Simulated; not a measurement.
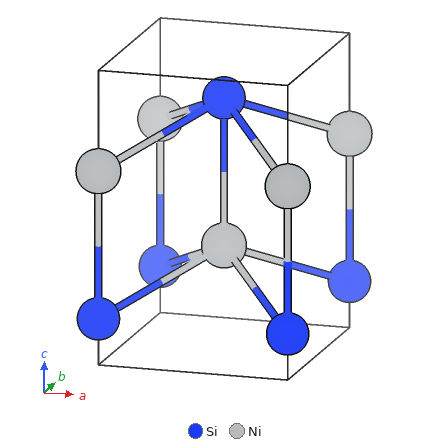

System: SiNi, space group Pmmn (No. 59). The picture shows the cell.

Starting cell:
```yaml
crystal:
  lattice:
    - [3.05528, 0.00000, 0.00000]
    - [0.00000, 3.25831, 0.00000]
    - [0.00000, 0.00000, 4.70939]
  atoms:
    - { symbol: Si, position: [0.50000, 0.50000, 0.84318] }
    - { symbol: Si, position: [0.00000, 0.00000, 0.15682] }
    - { symbol: Ni, position: [0.50000, 0.50000, 0.34231] }
    - { symbol: Ni, position: [0.00000, 0.00000, 0.65769] }
```

Method: all atoms of one element of a crystal moved along a line, all else fixed, by plane-wave density functional theory with PAW datasets, free energies less that of the undisturbed cell, pressure positive in compression; scalar-relativistic. Level: PBE, no spin polarisation.

wave cutoff 420 eV; k mesh 16×14×10; occupations Gaussian; smearing width 0.15 eV; k shift (0, 0, 0) (mesh steps); start relaxed; moved element Si; direction (0, 0, 1) (Cartesian unit vector).

Describe the result: the energy change, force along the direction (sum over moved atoms) and pressure against displacement. The displacement takes the values −0.500, −0.250, 0.000, 0.375 Å.

The energy rises on both sides of the starting structure, which is therefore the lowest of these points. The energy change is 3.19 eV/cell at displacement −0.500 Å and 1.58 eV/cell at 0.375 Å; the lowest computed point is at displacement 0.000 Å (0.00 eV/cell), and no other minimum shows among the points. The force along the direction (sum over moved atoms) falls from 16.4 eV/Å at displacement −0.500 Å to −9.8 eV/Å at 0.375 Å, and changes sign near 0.00 Å. The pressure goes from 30.7 GPa at displacement −0.500 Å to 16.3 GPa at 0.375 Å, not monotonically, with a low of 0.0 GPa at 0.000 Å.

| displacement (Å) | energy change (eV/cell) | force along the direction (sum over moved atoms) (eV/Å) | pressure (GPa) |
| --- | --- | --- | --- |
| −0.500 | 3.19 | 16.4 | 30.7 |
| −0.250 | 0.64 | 5.5 | 6.9 |
| 0.000 | 0.00 | 0.0 | 0.0 |
| 0.375 | 1.58 | −9.8 | 16.3 |

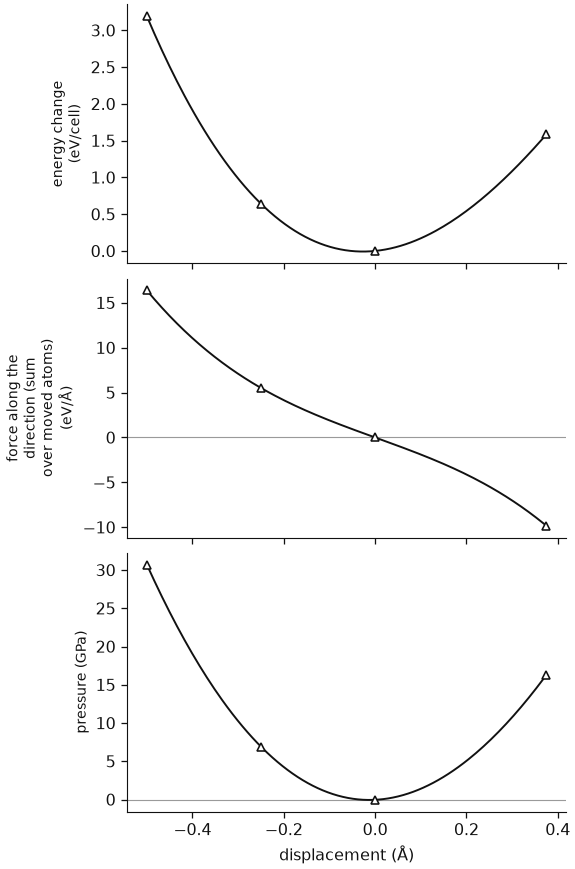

Keep in mind: no spin polarisation, a magnetic state may lie lower.

Cost: 4 of the runs behind this (PBE single point; inputs of 4 atoms) needed 38 to 67 s of wall time each, on one thread of Arm Neoverse V1. Launch command: `dft run input.yaml --threads 1 --pin off --max-ram 2560MiB --backend cpu --events-out ev --progress --plain --runs-dir out`. The hosts were shared, so the times are rough. The program was a development build.
